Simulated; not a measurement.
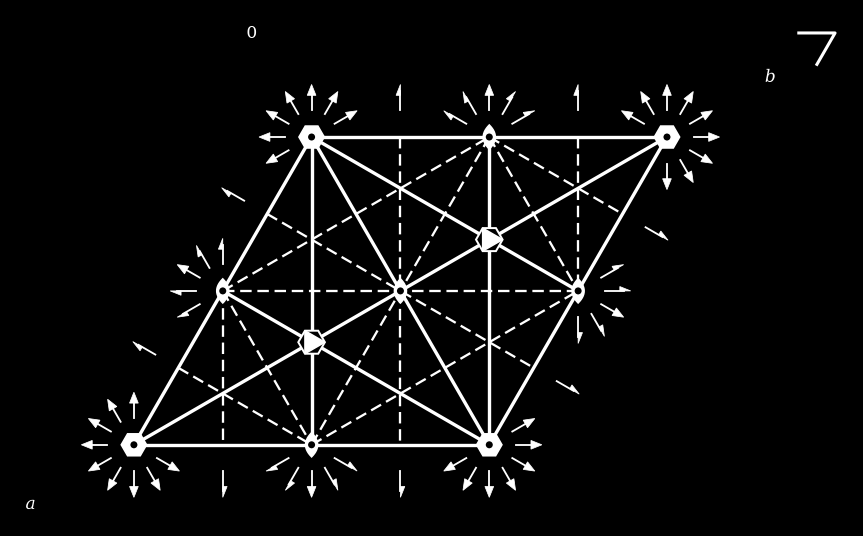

Symmetry elements of a space group, projected down c, computed from the operations of a computed or model structure of composition AgB2.

Graphical symbols as in the International Tables (origin upper left, heights as fractions; handed screw axes are marked by their printed symbols).

> Give the Hermann–Mauguin symbol and number.

No. 191, P6/mmm; primitive hexagonal, point group 6/mmm, 24 general positions a cell.

> List the elements shown.

−6 axes along c at (1/3, 2/3), (2/3, 1/3); 6 axes along c at (0, 0); 2 axes along c at (0, 1/2), (1/2, 0), (1/2, 1/2); inversion centres at (0, 0), (0, 1/2), (1/2, 0), (1/2, 1/2); mirror planes holding c and [1 1 0] or [1 2 0] or [2 1 0] or [−1 1 0]; in-plane glide planes holding c and [1 1 0] or [1 2 0] or [2 1 0] or [−1 1 0]; mirror planes normal to a*, at x = 0; b glide planes normal to a*, at x = 1/2; mirror planes normal to b*, at y = 0; a glide planes normal to b*, at y = 1/2; a mirror plane normal to c at height 0; 2 axes along [1 1 0] at height 0; 2 axes along [1 2 0] at height 0; 2 axes along [2 1 0] at height 0; 2 axes along [−1 1 0] at height 0; 2 axes along a at height 0; 2 axes along b at height 0; 2₁ axes along [1 1 0] at height 0; 2₁ axes along [1 2 0] at height 0; 2₁ axes along [2 1 0] at height 0; 2₁ axes along [−1 1 0] at height 0; 2₁ axes along a at height 0; 2₁ axes along b at height 0. Heights repeat every half period; positions are (a, b) fractions, modulo 1.

The calculation behind this (3 atoms in its input) needed 54 s of wall time on one thread (processor not recorded). The program was a development build.
